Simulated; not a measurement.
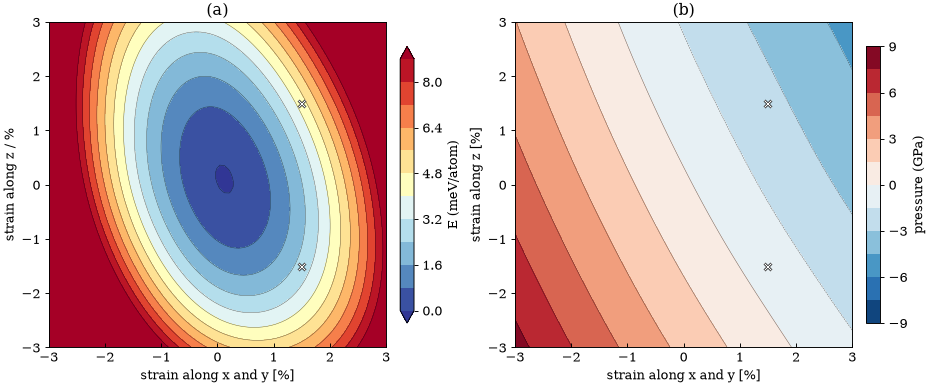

NaMgF3 (Pm-3m, No. 221; 5 atoms in the cell). 
- The cell is strained homogeneously, by one strain along x and y and another along z, with fractional coordinates fixed (x, y and z along the cube axes).
- First axis: strain along x and y. Second axis: strain along z.
- The grid has 5 × 5 points. At 2 points there is no value.
- Points are written as (first, second).
- Energies: meV/atom, counted from the lowest grid point.
- The reference cell is the one listed in the database, not relaxed at this level.
- Computed with DFT PBE, scalar-relativistic, plane waves, PAW. Settings: cutoff 420 eV, k-mesh 6×6×6, gaussian smearing 0.05 eV, no spin polarisation.

Panel (a) is the energy; panel (b) is the computed pressure, in GPa.

Drawn: filled contours, crosses at grid points without a value, one colour for all values above the top of the scale. Between grid points the surface is interpolated.

Q: How does the pressure vary over the map, and what is it at the lowest grid point?

A: It runs from −4.9 GPa at (3.0 %, 3.0 %) to 8.0 GPa at (−3.0 %, −3.0 %). At the lowest grid point, (0.0 %, 0.0 %), it is 0.2 GPa.

```csv
"strain along z ↓, strain along x and y →",−3.0,−1.5,0.0,1.5,3.0
3.0,3.0,0.5,−1.6,−3.4,−4.9
1.5,4.1,1.5,−0.8,–,−4.2
0.0,5.2,2.5,0.2,−1.7,−3.3
−1.5,6.5,3.7,1.4,–,−2.4
−3.0,8.0,5.1,2.6,0.5,−1.3
```
